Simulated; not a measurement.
Consider K₂Sn₂O₃.

The calculation's input:

```
crystal:
  lattice:
    - [-4.1784378716, 4.1784378716, 4.1784378716]
    - [4.1784378716, -4.1784378716, 4.1784378716]
    - [4.1784378716, 4.1784378716, -4.1784378716]
  atoms:
    - { symbol: K, position: [0.0193162, 0.5, 0.0] }
    - { symbol: K, position: [0.5, 0.0, 0.0193162] }
    - { symbol: K, position: [0.0, 0.0193162, 0.5] }
    - { symbol: K, position: [0.4806838, 0.4806838, 0.4806838] }
    - { symbol: Sn, position: [0.00852063, 0.00852063, 0.00852063] }
    - { symbol: Sn, position: [0.0, 0.49147937, 0.5] }
    - { symbol: Sn, position: [0.5, 0.0, 0.49147937] }
    - { symbol: Sn, position: [0.49147937, 0.5, 0.0] }
    - { symbol: O, position: [0.98202852, 0.25, 0.23202852] }
    - { symbol: O, position: [0.51797148, 0.75, 0.26797148] }
    - { symbol: O, position: [0.26797148, 0.51797148, 0.75] }
    - { symbol: O, position: [0.25, 0.23202852, 0.98202852] }
    - { symbol: O, position: [0.75, 0.26797148, 0.51797148] }
    - { symbol: O, position: [0.23202852, 0.98202852, 0.25] }
basis:
  ecutwfc: 420
kpoints:
  mp_grid: { grid: [6, 6, 6] }
hamiltonian:
  xc: pbe
scf:
  occupations: { method: gaussian, width: 0.02 }
output:
  forces: true
  stress: true
  eigenvalues: true
  write_density: true
  write_potential: true
  elf: true
  volumetric_format: npy
relax:
  adjacent_minimum: "off"
  f_tol: 0.01
  max_steps: 80
  cell: { stress_tol: 0.05 }
```

Run with:

```sh
dft run input.yaml --threads 1 --pin off --max-ram 2560MiB --backend cpu --events-out ev --progress --plain --runs-dir out
```

Below, planes, directions and counts refer to the conventional cell (a = 8.51 Å, b = 8.51 Å, c = 8.51 Å, α = 90.00°, β = 90.00°, γ = 90.00°).

The fields are those of the run's last geometry, not of the input's.

Space group I2₁3; a structure from a database of computed crystals, not necessarily the ambient phase; started from the database_199 prototype, which need not be the ambient phase.

Computed with an electronic-structure code, DFT PBE, scalar-relativistic, plane waves, PAW.

Q: What can the converged valence pseudo-density and electron localisation function tell about the bonding?

A: Sn–O (2.09 Å): ρ is about 0.61 e/Å³ halfway; the ELF peaks at about 0.80 in the valence shell of O, 0.6 Å from its nucleus, and is about 0.20 at the midpoint: no localised pair shows between them.

Q: Metal or insulator at this level of theory?

A: It is gapped, with a Kohn–Sham gap of 1.3 eV on the k-point mesh (the band edges may lie off the mesh, which would make the gap smaller).

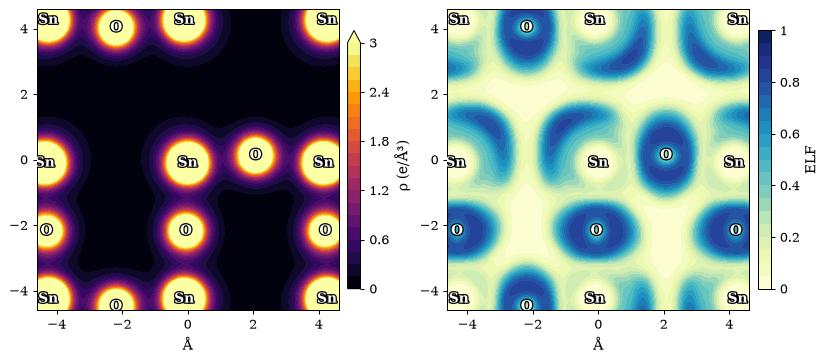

Computed valence pseudo-density and electron localisation function on the (100) plane of the conventional cell, in this order. 

The density is the valence pseudo-density of a PAW calculation; it isn't the true density close to the nuclei.

Time and hardware: the PBE cell relaxation behind this (14 atoms in its input) took 7.9 min (wall time) on one thread of Arm Neoverse V2, with a peak memory of 0.67 GiB. The host was shared, so the time is rough. The program was a development build.
